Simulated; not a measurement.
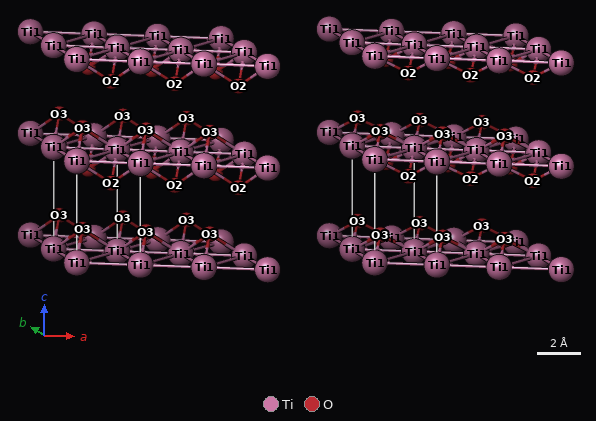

Two geometries of crystalline TiO$_{2}$ (a generated structure, set up in P-3m1) (coarse preliminary run), drawn at one scale. One is the start of a relaxation, the other its converged end. A ball-and-stick model of the cell of the calculation, repeated 3 × 2 × 2 with one cell outlined, seen slightly off an axis.

All numbers below come from DFT PBEsol, scalar-relativistic, plane waves, PAW. Settings: plane-wave cutoff 420 eV; k-point mesh 6 × 6 × 4; occupations gaussian; smearing width 0.1 eV; no spin polarisation; cell and atoms relaxed; force threshold 0.05 eV/Å; at most 60 steps.

Question: Which geometry has the lower energy?

Answer: The right one is the relaxed one. Case: S → O, Zr → Ti on all its sites, cell and atoms relaxed. The largest moves relative to the cell, 0.27 Å, are those of O2 and O3. O2 goes along +c. Ti stays in place. The drawn cell changes as follows: a = b 3.028 → 2.960 Å (−2.2 %), c 4.914 → 4.991 Å (+1.6 %); the volume changes by −2.9 %. Among the contacts that change: Ti1–O2 2.128 → 1.959 Å, Ti1–Ti1 3.028 → 2.960 Å. Among the angles between lasting bonds that change: Ti1–O3–Ti1 90.7° → 98.1°. The space group stays P-3m1 (No. 164). Over 6 accepted moves (7 points after the start) the energy falls by 458 meV per atom. Largest force component: 4.3 eV/Å at the start, 0.03 eV/Å at the end. The pressure goes from −29.76 to 0.09 GPa. At 1 point the geometry stayed and the basis and grid were re-selected for the new cell (energy shift of 0.9 meV per atom at most each time). Cost: 13 s on 1 thread of Intel(R) Xeon(R) Platinum 8175M CPU @ 2.50GHz (Skylake/Cascade Lake), with other jobs on the host, peak memory 0.38 GiB.

Limits of the set-up: without a dispersion correction the spacing of layers or molecules that only dispersion holds together is unreliable.
